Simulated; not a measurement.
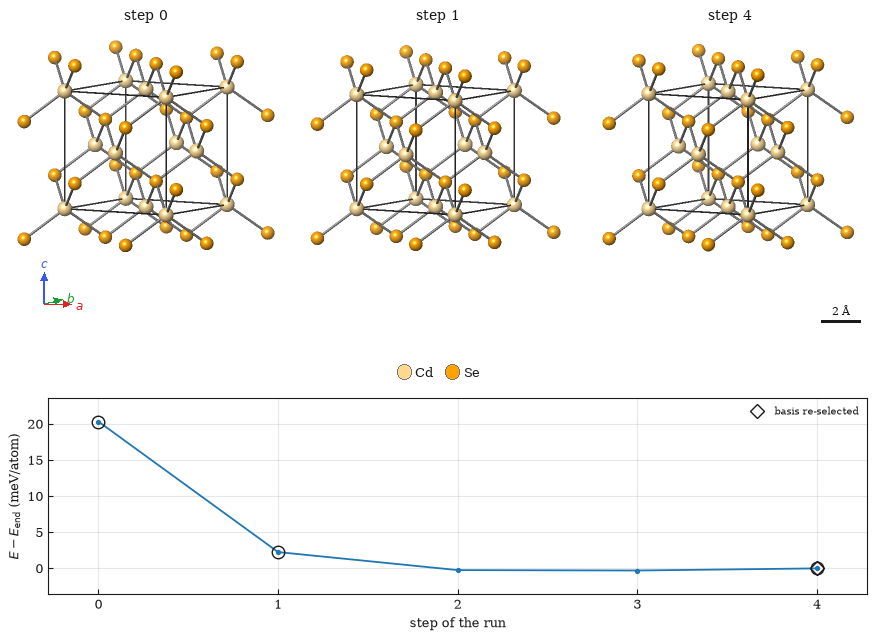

Frames of a relaxation of solid CdSe (set up in F-43m), marked on the history of the run. The picture is a ball-and-stick view of the conventional cell (4 times the calculation's cell), seen from a free direction. Lengths and directions refer to the drawn axes.

The run lets cell and atoms move.

Theory: Kohn-Sham DFT of a periodic cell, SVWN5, built-in PAW.

Input file:
```yaml
crystal:
  lattice:
    - [0.0, 3.0702711986, 3.0702711986]
    - [3.0702711986, 0.0, 3.0702711986]
    - [3.0702711986, 3.0702711986, 0.0]
  atoms:
    - { symbol: Cd, position: [0.0, 0.0, 0.0] }
    - { symbol: Se, position: [0.25, 0.25, 0.25] }
hamiltonian:
  xc: { exchange: slater, correlation: vwn5 }
  pseudopotentials: { kind: paw }
kpoints:
  mp_grid: { grid: [8, 8, 8] }
scf:
  occupations: { method: fermi_dirac, width: 0.05 }
output:
  forces: true
  stress: true
relax:
  f_tol: 0.01
  max_steps: 40
  cell: { stress_tol: 0.05 }
```

Command:
```bash
dft run input.yaml --threads 2 --pin off --max-ram 5120MiB --backend cpu --events-out ev --progress --plain --runs-dir out
```

Describe the path.

No atom moves by more than 0.005 Å relative to the cell. The volume changes by −6.4 %, with a = b = c 6.141 → 6.007 Å (−2.2 %). Near-neighbour distances that change, for instance: Cd–Se 2.659 → 2.601 Å. The space group stays F-43m (No. 216). Over 3 accepted moves (4 points after the start) the energy falls by 20.3 meV per atom. All forces vanish by symmetry, so only the cell relaxes. The pressure goes from −3.29 to −0.01 GPa. The SCF was repeated once at an unchanged geometry on a basis and grid sized afresh for the cell, which shifted the energy by 0.3 meV per atom at most. Energy changes below include the shifts from bases selected anew. From step 0 to 1: volume −8.5 %, energy −18.1 meV per atom. From step 1 to 4: volume +2.3 %, energy −2.3 meV per atom.

| step | E − E(0), meV/atom | pressure, GPa | volume, Å³/atom | note |
| --- | --- | --- | --- | --- |
| 0 | 0.00 | -3.29 | 28.942 |  |
| 1 | -18.07 | 1.41 | 26.469 |  |
| 2 | -20.56 | -0.17 | 27.165 |  |
| 3 | -20.62 | -0.01 | 27.088 |  |
| 4 | -20.32 | -0.01 | 27.088 | same geometry, new basis |

Cost: the SVWN5 cell relaxation behind this (2 atoms in its input) took 6.7 s (wall time) on 2 threads of Intel Xeon 6975P-C (Granite Rapids). The host was shared, and the program was a development build.
